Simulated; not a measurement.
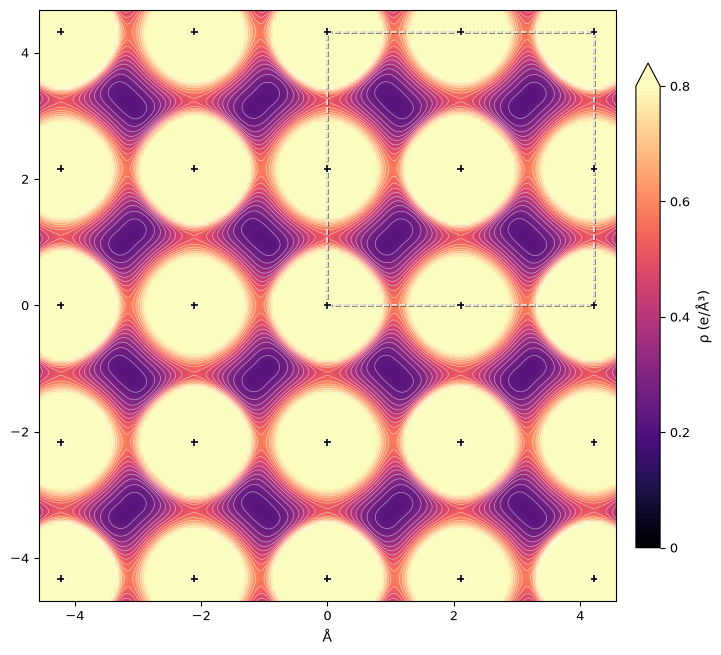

The valence pseudo-density on a plane through atoms (crosses mark nuclei in the plane).

Level of theory: DFT r2SCAN, scalar-relativistic, plane waves, PAW.

Candidates:
A. AlCu, a = 2.92 Å, b = 2.92 Å, c = 3.00 Å, α = 90.00°, β = 90.00°, γ = 90.00°. Space group P4/mmm; a structure from a database of computed crystals, not necessarily the ambient phase; changed on purpose from its base cell (strain -0.025 along x and y, +0.000 along z, atoms carried along); computed without spin polarisation.
B. TiC, a = 3.06 Å, b = 3.06 Å, c = 4.22 Å, α = 90.00°, β = 90.00°, γ = 90.00°. Space group I4/mmm; changed on purpose from its base cell (strain -0.0250 x Voigt [0, 0, 1, 0, 0, 0], atoms carried along); computed pressure about 7 GPa in this cell; computed without spin polarisation.
C. SnO₂, a = 4.00 Å, b = 4.00 Å, c = 10.20 Å, α = 90.00°, β = 90.00°, γ = 90.00°. Space group I4₁/amd; a cell that goes back to a database of computed crystals (as listed there, or changed since), not necessarily the ambient phase.

Which candidate gave the map?

Candidate B: TiC on the (11̄0) plane of the conventional cell, which holds Ti and C. Ti–C (2.11 Å): ρ at the midpoint is about 0.58 e/Å³. Ti–C (2.16 Å): ρ is about 0.52 e/Å³ halfway.

Time and hardware: 3 timed runs behind this (r2SCAN single point; inputs of 2 to 6 atoms) needed 15 to 35 s of wall time each, on one thread of Intel Xeon at 2.7 GHz. Launch command: `dft run input.yaml --threads 1 --pin off --max-ram 2560MiB --backend cpu --events-out ev --progress --plain --runs-dir out`. The hosts were shared, so the times are rough. The program was a development build.
